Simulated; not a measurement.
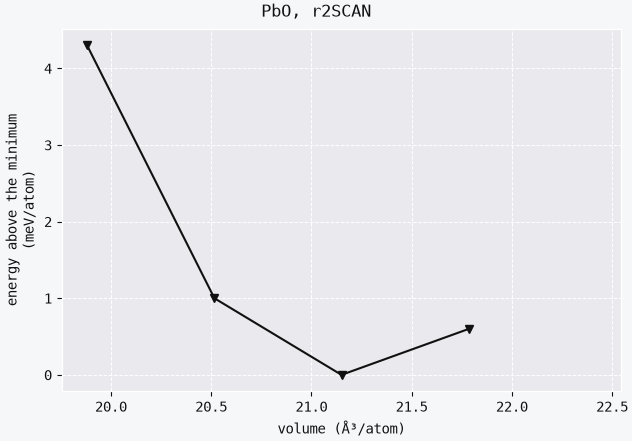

The plot gives the computed energy above the minimum against volume for PbO, space group P4/nmm (No. 129).

Cell as given: a = 3.987 Å, b = 3.987 Å, c = 5.322 Å, α = 90.00°, β = 90.00°, γ = 90.00°; 4 atoms.

Calculation: third-order Birch-Murnaghan fit to density functional energies at scaled volumes of the given relaxed cell, shape and atoms relaxed at each volume (as far as symmetry leaves them free); energies count from the fitted minimum; plane waves with PAW datasets, Γ-centred k mesh. Level: r2SCAN, no spin polarisation.

```json
{"setting": "wave cutoff", "value": "500 eV"}
{"setting": "k mesh", "value": "8×8×6"}
{"setting": "occupations", "value": "Gaussian"}
{"setting": "smearing width", "value": "0.02 eV"}
```

The point at volume 22.419 Å³/atom is left out of the plot. What does the calculation give there?

```tsv
volume (Å³/atom)	energy above the minimum (meV/atom)
22.419	2.3
```

Caveats: pressure derivative unusual.

Wall-clock times with 4 atoms in the input, where recorded: r2SCAN fixed-volume relaxation (4 runs), 78 to 93 s each; r2SCAN cell relaxation, 98 s. They ran on one thread of Arm Neoverse V2. Each time covers all that its run computed. The hosts were shared, and the program was a development build.
